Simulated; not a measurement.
# Calculations on Ni$_{3}$Ge

Part 1: Relaxation

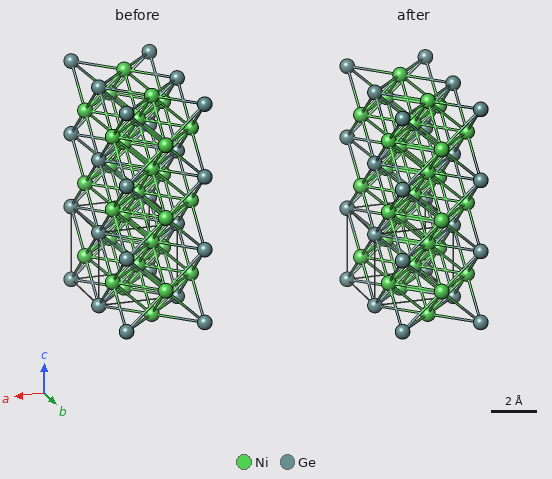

The structure of crystalline Ni₃Ge (set up in P4/mmm) before (left) and after (right) a relaxation, at one scale.

A ball-and-stick model of the cell of the calculation, repeated 1 × 2 × 3 with one cell outlined, seen from a free direction.

Case: biaxial strain in the a-b plane of +4.5 %; c and atoms relaxed.

The calculation used an electronic-structure code, DFT PBE, scalar-relativistic, plane waves, PAW.

Input file:
```yaml
crystal:
  lattice:
    - [3.7389234927, 0.0, 0.0]
    - [0.0, 3.7389234927, 0.0]
    - [0.0, 0.0, 3.481313453]
  atoms:
    - { symbol: Ni, position: [0.5, 0.0, 0.5] }
    - { symbol: Ni, position: [0.0, 0.5, 0.5] }
    - { symbol: Ni, position: [0.5, 0.5, 0.0] }
    - { symbol: Ge, position: [0.0, 0.0, 0.0] }
basis:
  ecutwfc: 420
kpoints:
  mp_grid: { grid: [14, 14, 14] }
hamiltonian:
  xc: pbe
scf:
  occupations: { method: gaussian, width: 0.1 }
output:
  forces: true
  stress: true
  eigenvalues: true
relax:
  adjacent_minimum: "off"
  f_tol: 0.008
  max_steps: 40
  cell: { stress_tol: 0.015, fix: [a, b, gamma] }
```

Command:
```bash
dft run input.yaml --threads 1 --pin off --max-ram 2560MiB --backend cpu --events-out ev --progress --plain --runs-dir out
```

### Describe what moved and what it gained.

Over 4 accepted moves (6 points after the start) the energy falls by 4.8 meV per atom. All forces vanish by symmetry, so only the cell relaxes. Pressure: −9.63 GPa at the start and −5.81 GPa at the end. The SCF was repeated twice at an unchanged geometry on a basis and grid sized afresh for the cell, which shifted the energy by 0.1 meV per atom at most. The atoms keep their places relative to the cell (all moves are under 0.005 Å). Cell: a = b unchanged at 3.739 Å, c 3.481 → 3.399 Å (−2.4 %). Volume −2.4 %. Some distances before and after: Ni1–Ni3 2.554 → 2.526 Å, Ni1–Ge4 2.554 → 2.526 Å. The space group stays P4/mmm (No. 123).

Part 2: Relaxation

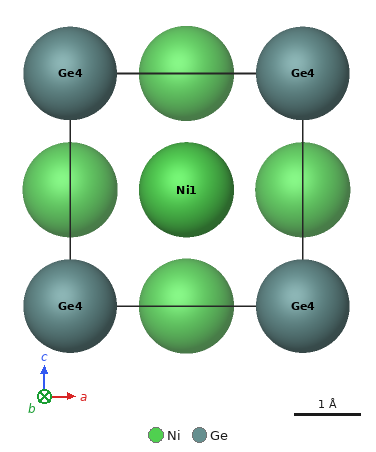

This is the input geometry for a relaxation of crystalline Ni3Ge (set up in Pm-3m) (coarse preliminary run). A spheres-only model of the cell of the calculation, seen along the b axis.

The calculation used DFT PBE, scalar-relativistic, plane waves, PAW.

Input file:
```yaml
crystal:
  lattice:
    - [3.5303341067, 0.0, 0.0]
    - [0.0, 3.5303341067, 0.0]
    - [0.0, 0.0, 3.5303341067]
  atoms:
    - { symbol: Ni, position: [0.5, 0.0, 0.5] }
    - { symbol: Ni, position: [0.0, 0.5, 0.5] }
    - { symbol: Ni, position: [0.5, 0.5, 0.0] }
    - { symbol: Ge, position: [0.0, 0.0, 0.0] }
basis:
  ecutwfc: 420
kpoints:
  mp_grid: { grid: [6, 6, 6] }
hamiltonian:
  xc: pbe
scf:
  occupations: { method: gaussian, width: 0.1 }
output:
  forces: true
  stress: true
  eigenvalues: true
relax:
  adjacent_minimum: "off"
  f_tol: 0.05
  max_steps: 80
  cell: { stress_tol: 0.5 }
```

Command:
```bash
dft run input.yaml --threads 1 --pin off --max-ram 2560MiB --backend cpu --events-out ev --progress --plain --runs-dir out
```

Where does the relaxation end?

Answer. The atoms keep their places relative to the cell (all moves are under 0.005 Å). The drawn cell changes as follows: a = b = c 3.530 → 3.577 Å (+1.3 %); the volume changes by +4.0 %. Among the contacts that change: Ni1–Ge4 2.496 → 2.529 Å, Ni1–Ni2 2.496 → 2.529 Å. The energy falls by 11.5 meV per atom in 2 accepted moves (3 points after the start). All forces vanish by symmetry, so only the cell relaxes. The pressure goes from 8.49 to 0.23 GPa. At 1 point the geometry stayed and the basis and grid were re-selected for the new cell (energy shift of 0.2 meV per atom at most each time). The run took 9 s on 1 thread of AMD EPYC 7R43 64-Core Processor (Zen 3) (shared host), peak memory 0.4 GiB.

The end point in the same view:

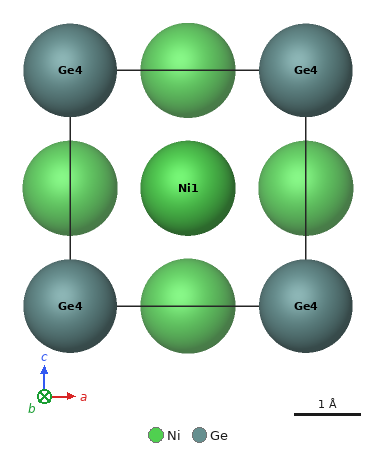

Part 3: Series

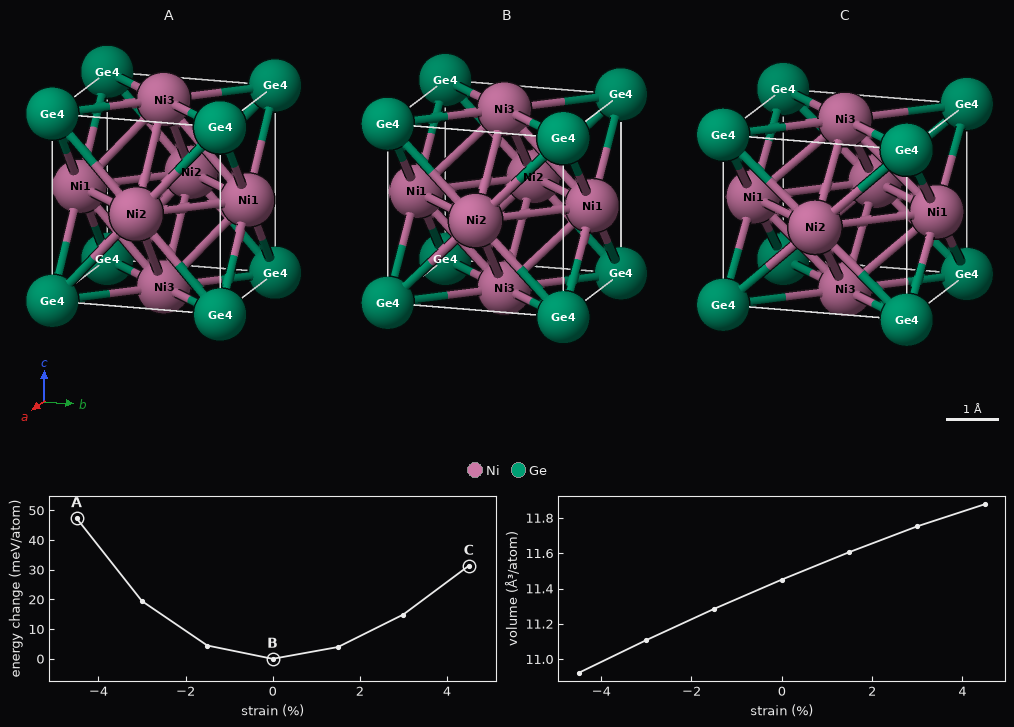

Members of a series of calculations on solid Ni3Ge (set up in Pm-3m), marked on the first curve. Style: ball-and-stick. Shown: the cell of the calculation, slightly off an axis.

Method: DFT PBE, scalar-relativistic, plane waves, PAW. Set-up: plane-wave cutoff 420 eV; k-point mesh 14 × 14 × 14; occupations gaussian; smearing width 0.1 eV; no spin polarisation.

Which kind of strain is it, and how does the structure respond?

Biaxial strain in the a–b plane, c and atoms relaxed. A (strain −4.5 %): energy change 47.4 meV/atom, volume 10.92 Å³ per atom. B (strain 0.0 %): energy change 0.0 meV/atom, volume 11.45 Å³ per atom. C (strain 4.5 %): energy change 31.3 meV/atom, volume 11.88 Å³ per atom. The rest compares A with C. The volume changes by +8.7 %, with a = b 3.417 → 3.739 Å (+9.4 %), c 3.742 → 3.399 Å (−9.2 %). Among the bonded contacts that change: Ge–Ni 2.416 → 2.644 Å, Ni–Ni 2.416 → 2.644 Å, Ge–Ni 2.534 → 2.526 Å.
